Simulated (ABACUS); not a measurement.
## Energy of Os along an even scaling of the cell

System: Os (Fm-3m, 1 atom in the cell).
Method: Kohn-Sham DFT of a periodic cell, PBE, PseudoDojo NC SR 0.4.1 PBE standard, no spin polarisation (ABACUS 3.10.1).

The 7 runs differ only in the geometry, by an even scaling of the cell at fixed fractional positions. The structure derives from an entry of the Crystallography Open Database.

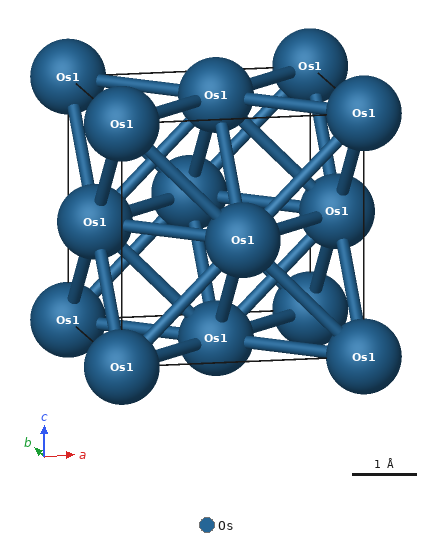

Figure 1. The structure of run 4 (ball-and-stick view of the cell 4 times as large as that of the calculation, set on its symmetry axes, seen at an oblique angle; atoms are numbered from 1 in the order of the input).

## Input file of run 4
```
INPUT_PARAMETERS
suffix              Os
calculation         scf
basis_type          lcao
pseudo_dir          ./
orbital_dir         ./
symmetry            1
dft_functional      pbe
ecutwfc             100
pseudo_rcut         10
nspin               1
nbands              12
ks_solver           genelpa
smearing_method     fd
smearing_sigma      0.00367493
scf_thr             1e-07
scf_nmax            100
mixing_type         broyden
mixing_beta         0.7
cal_force           1
cal_stress          1
out_mul             1
out_chg             1
out_pot             2
out_elf             1
```

## File STRU of run 4
```
ATOMIC_SPECIES
Os 190.2300 Os.upf

NUMERICAL_ORBITAL
Os_confined-atom_7au_3s2p2d1f.orb

LATTICE_CONSTANT
1.8897261246

LATTICE_VECTORS
0.0000000000 1.9450000000 1.9450000000
1.9450000000 0.0000000000 1.9450000000
1.9450000000 1.9450000000 0.0000000000

ATOMIC_POSITIONS
Direct

Os
0.0
1
0.0000000000 0.0000000000 0.0000000000 1 1 1
```

## File KPT of run 4
```
K_POINTS
0
Gamma
12 12 12 0 0 0
```

Command:
```bash
OMP_NUM_THREADS=1 mpirun -np 4 abacus > log
```

Run 3 differs from it as follows:
```diff
-out_chg             1
-out_pot             2
-out_elf             1
-0.0000000000 1.9450000000 1.9450000000
-1.9450000000 0.0000000000 1.9450000000
-1.9450000000 1.9450000000 0.0000000000
+0.0000000000 1.9319459154 1.9319459154
+1.9319459154 0.0000000000 1.9319459154
+1.9319459154 1.9319459154 0.0000000000
```

## Results, with one run withheld

| run | volume per atom (Å³) | free energy per atom, from the lowest run given (meV) | pressure (GPa) |
| --- | --- | --- | --- |
| 1 | 13.833 | 20.47 | 15.89 |
| 2 | 14.127 | 0.00 | 6.57 |
| 3 | 14.422 | ? | ? |
| 4 | 14.716 | 5.64 | −9.03 |
| 5 | 15.010 | 28.36 | −15.52 |
| 6 | 15.305 | 62.13 | −21.27 |
| 7 | 15.599 | 106.01 | −26.35 |

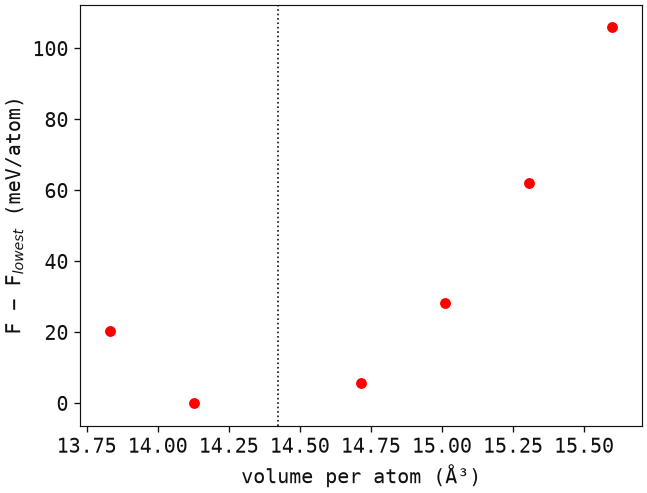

Figure 2. Free energy per atom of the runs given; the dotted line marks run 3.

Estimate the energy of run 3 from the others.

A cubic polynomial in V^(−2/3) (the Birch–Murnaghan form), fitted to the 6 runs given, misses them by at most 0.09 meV per atom. With x = V^(−2/3) − 0.16632 Å⁻², it reads F = 7.2268 − 8004.5 x + 1.337e+06 x² + 3.6778e+06 x³ (meV per atom). At run 3 it gives −4.32 meV per atom, and the run itself gives −4.43. The slope of the fit gives a pressure −dF/dV of −1.71 GPa there, and the run prints −1.70 GPa. The fit has its minimum at 14.358 Å³ per atom, where V d²F/dV² gives 389 GPa: the bulk modulus at this level, since symmetry fixes the shape and the positions.

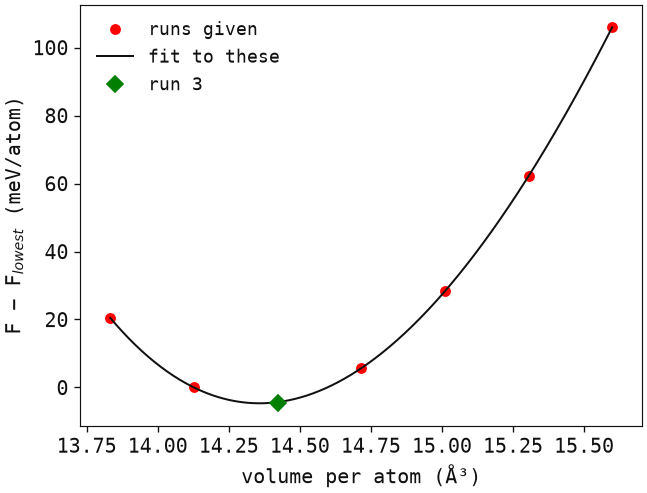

Figure 3. The fit and the withheld run.

## Some lines of the output (run 3)
```
[...]
                          Volume (Bohr^3) = 97.3221
                             Volume (A^3) = 14.4216
 E_Fermi        1.8944801697         25.7757250555
 E_Fermi        1.8544436304         25.2309999930
 E_Fermi        1.8585638974         25.2870591015
 E_Fermi        1.8579296496         25.2784297180
 E_Fermi        1.8579584396         25.2788214255
 E_Fermi        1.8579522564         25.2787372993
 E_KS(sigma->0) -202.3654271567      -2753.3228875354
 E_Fermi        1.8579529009         25.2787460676
 final etot is -2753.3250482 eV
 EFERMI = 25.278746068 eV
 TOTAL-PRESSURE: -16.981360 KBAR
 !FINAL_ETOT_IS -2753.3250482066382574 eV
```

Notes: Points of doubt noted for this run: home made orbitals. Spin–orbit coupling is left out, which matters for Os.

Wall time of the runs: PBE equation of state (6 runs), 3.7 to 4.3 s each; PBE single point, 4.5 s. They ran on 4 MPI ranks of AMD EPYC 7B13 (Zen 3). The times give a sense of scale, and aren't a controlled comparison. The hosts were shared with other jobs, which can slow a run.
